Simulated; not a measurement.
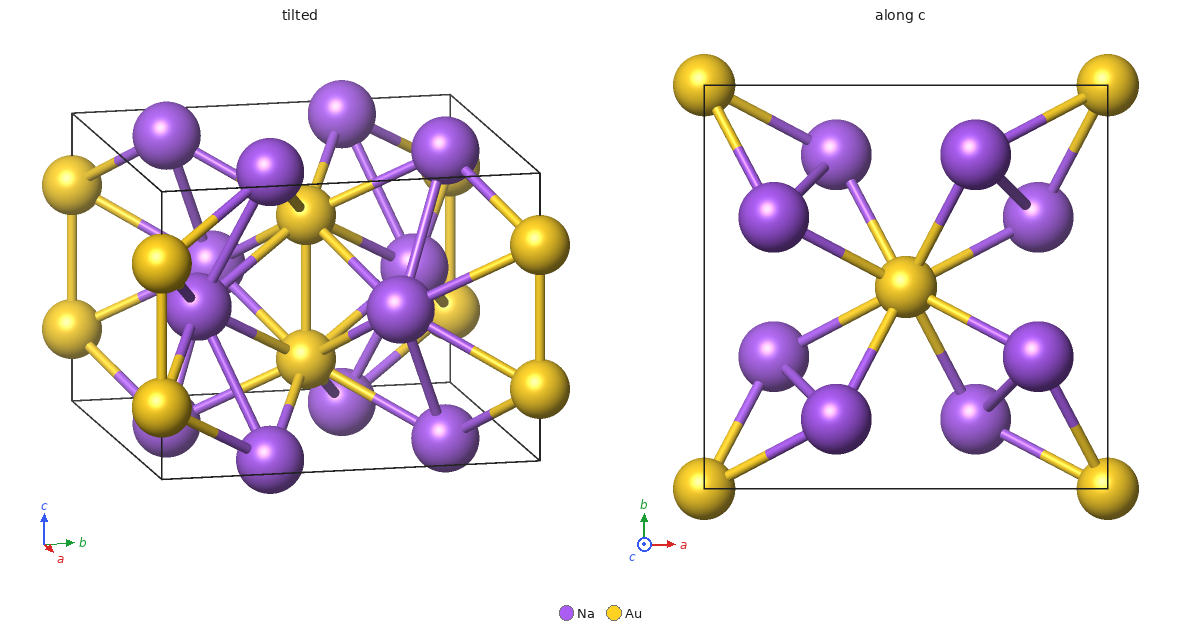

The image is a ball-and-stick drawing of a crystal, viewed slightly off an axis and along the c axis. The frame is the conventional unit cell; atoms at its boundary are shown with their periodic copies.

Na2Au, space group I4/mcm (No. 140), a = 7.430 Å, b = 7.430 Å, c = 5.623 Å, α = 90.00°, β = 90.00°, γ = 90.00°. The structure was taken from a structure as deposited in the Crystallography Open Database. Earlier steps of the study, as a rule a relaxation of our own, may have changed the cell and positions, so they can lie some per cent off the listed ones. It went into a calculation with the program.

This one geometry was computed with an electronic-structure code (DFT, plane waves, PAW) at five levels of theory: r2SCAN, HSE06, PBEsol, LDA and PBE with spin-orbit coupling.

Which level gives the highest pressure at this volume, and what does that say about its equilibrium volume?

Highest: HSE06 (-0.3 GPa) and PBE with spin-orbit coupling (-0.3 GPa), which points to the largest equilibrium volume. Lowest, with the smallest volume: LDA (-3.0 GPa). Levels within 0.5 GPa of each other can't be told apart.

How does the band gap change with the level of theory?

All levels give a metal.

Collect the results in a table.

| level | cutoff (eV) | k-mesh of the run's cell | gap (eV) | pressure (GPa) |
| --- | --- | --- | --- | --- |
| r2SCAN | 500 | 6×6×6 | metal | -1.0 |
| HSE06 | 420 | 6×6×6 | metal | -0.3 |
| PBEsol | 420 | 6×6×6 | metal | -1.4 |
| LDA | 420 | 6×6×6 | metal | -3.0 |
| PBE with spin-orbit coupling | 420 | 6×6×6 | metal | -0.3 |

Gaps are taken on the k-mesh, the band path or extra points of each run.

Wall time of the runs with 6 atoms in the input: LDA single point, 3.4 s; PBEsol single point, 3.5 s; r2SCAN single point, 8.9 s; PBE single point with spin-orbit coupling, 35 s; HSE06 single point, 89 s. They ran on 4 threads of Arm Neoverse V2. Launch command: `dft run input.yaml --threads 4 --pin off --max-ram 7168MiB --backend cpu --events-out ev --progress --plain --runs-dir out`. The times give a sense of scale, and aren't a controlled comparison. The hosts were shared, so the times are rough. The program was a development build.
